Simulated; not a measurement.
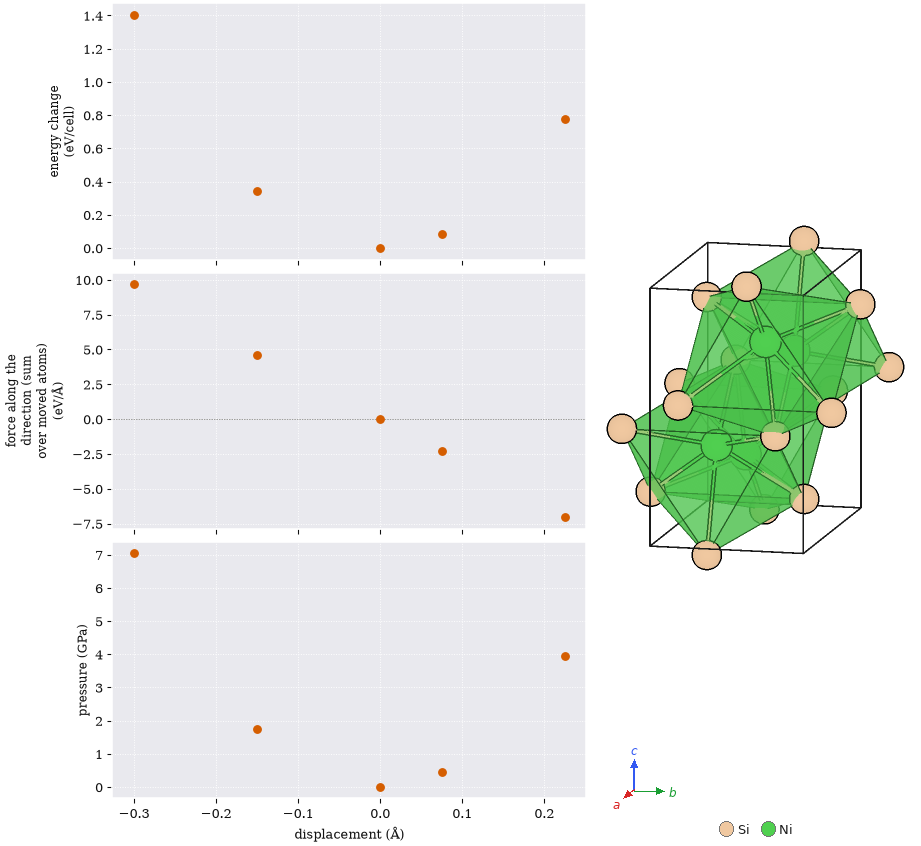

Calculation: all atoms of one element of a crystal moved along a line, all else fixed, by plane-wave density functional theory with PAW datasets, free energies less that of the undisturbed cell, pressure positive in compression; scalar-relativistic. Level: PBE, no spin polarisation.

- wave cutoff: 420 eV
- k mesh: 8×12×8
- occupations: Gaussian
- smearing width: 0.15 eV
- k shift: (0, 0, 0) (mesh steps)
- start: relaxed
- moved element: Ni
- direction: (0, 0, 1) (Cartesian unit vector)

Structure:
```
CELL_PARAMETERS angstrom
5.15409 0.00000 0.00000
0.00000 3.37549 0.00000
0.00000 0.00000 5.61971
ATOMIC_POSITIONS crystal
Si 0.32125 0.75000 0.08408
Si 0.17875 0.25000 0.58408
Si 0.82125 0.75000 0.41592
Si 0.67875 0.25000 0.91592
Ni 0.00822 0.25000 0.18849
Ni 0.49178 0.75000 0.68849
Ni 0.50822 0.25000 0.31151
Ni 0.99178 0.75000 0.81151
```

Energy change, force along the direction (sum over moved atoms) and pressure against displacement for SiNi, space group Pnma (No. 62). The cell is drawn beside the plot.

The energy rises on both sides of the starting structure, which is therefore a minimum along this path. The energy change is 1.40 eV/cell at displacement −0.300 Å and 0.78 eV/cell at 0.225 Å; the lowest computed point is at displacement 0.000 Å (0.00 eV/cell). The force along the direction (sum over moved atoms) falls from 9.7 eV/Å at displacement −0.300 Å to −7.0 eV/Å at 0.225 Å, and changes sign near 0.00 Å. The pressure goes from 7.040 GPa at displacement −0.300 Å to 3.951 GPa at 0.225 Å, not monotonically, with a low of 0.011 GPa at 0.000 Å.

Note: no spin polarisation, a magnetic state may lie lower.

Time and hardware: 5 of the runs behind this (PBE single point; inputs of 8 atoms) took 37 to 81 s of wall time each (median 53 s), on 2 threads of Arm Neoverse V2 or Intel Xeon at 2.5 GHz (Skylake/Cascade Lake). Launch command: `dft run input.yaml --threads 2 --pin off --max-ram 5120MiB --backend cpu --events-out ev --progress --plain --runs-dir out`. The hosts were shared with other jobs. The program was a development build.
